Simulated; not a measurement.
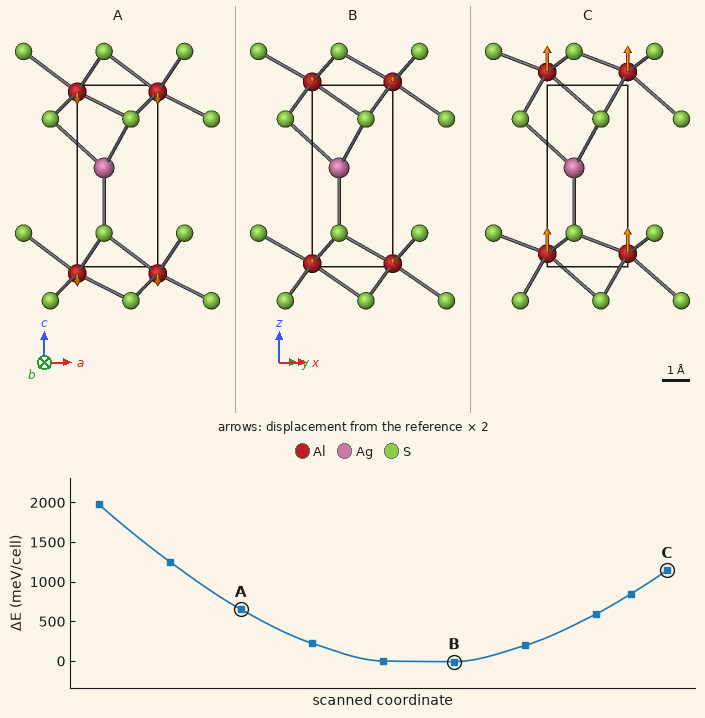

A scan of crystalline AlAgS$_{2}$ (P3m1) along one coordinate. A ball-and-stick model of the cell of the calculation, seen along the b axis. Orange arrows: displacements from the reference.

Level of theory: DFT PBEsol, scalar-relativistic, plane waves, PAW. Set-up: plane-wave cutoff 420 eV; k-point mesh 9 × 9 × 4; occupations gaussian; smearing width 0.05 eV; no spin polarisation. Energies (free energies at the smearing named) are counted from the cell as listed in its source, which wasn't relaxed.

### What is being scanned?

The whole Al sublattice is shifted rigidly, along Cartesian [0 0 1], all else fixed. In the frames the displacement is −0.25 Å (A), 0.125 Å (B), 0.50 Å (C). The lowest computed point lies at the displacement 0.125 Å (−8 meV/cell). At the ends of the scan the energy is 1975 meV/cell (−0.50 Å) and 1142 meV/cell (0.50 Å). The reference isn't the lowest point: the distortion gains at least 8 meV/cell. A fit over the points gives a curvature at zero of about 14 eV/Å² per cell. At the highest point the shortest interatomic distance is 2.16 Å, against 2.39 Å in the reference. The distortion keeps the space group P3m1. The band gap on the mesh, 1.70 eV in the reference, closes at −0.50 Å.

Time and hardware: 10 of the runs behind this (PBEsol single point; inputs of 4 atoms) took 3.6 to 4 s of wall time each (median 3.8 s), on one thread (processor not recorded). The program was a development build.
